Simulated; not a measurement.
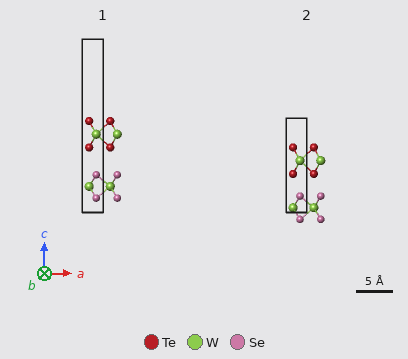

Two geometries of a crystal of TeWSe (set up in P3m1), drawn at one scale. One is the start of a relaxation, the other its converged end. A ball-and-stick model of the cell of the calculation, repeated 2 × 1 × 1 with one cell outlined, seen along the b axis.

These are results of DFT PBE+D3(BJ), scalar-relativistic, plane waves, PAW, not measurements. Set-up: plane-wave cutoff 420 eV; k-point mesh 12 × 12 × 2; occupations gaussian; smearing width 0.02 eV; no spin polarisation; cell and atoms relaxed; force threshold 0.005 eV/Å; at most 80 steps.

### Which one is relaxed?

Structure 2 is the relaxed one. A Te atom moves most relative to the cell: 2.18 Å along +c. Largest moves by element: Te 2.18 Å, Se 2.08 Å, W 1.32 Å. The drawn cell changes as follows: a = b 3.437 → 3.385 Å (−1.5 %), c 24.474 → 13.286 Å (−45.7 %); the volume changes by −47.4 %. Near-neighbour distances that change, for instance: Se–W 2.578 → 2.555 Å, Te–W 2.725 → 2.707 Å. The space group (tolerance 0.01 Å) goes from P3m1 (No. 156) to P-6m2 (No. 187). Over 32 accepted moves (36 points after the start) the energy falls by 86.1 meV per atom. Largest force component: 0.22 eV/Å at the start, 0.0015 eV/Å at the end. Pressure: −1.67 GPa at the start and −0.01 GPa at the end. The line search rejected the trial steps at points 4, 12, 33 of the run, counted from 0. The SCF was repeated once at an unchanged geometry on a basis and grid sized afresh for the cell, which shifted the energy by 0.8 meV per atom at most. Cost: 9.7 min on 4 threads of Arm Neoverse V1 (shared host), peak memory 0.99 GiB.
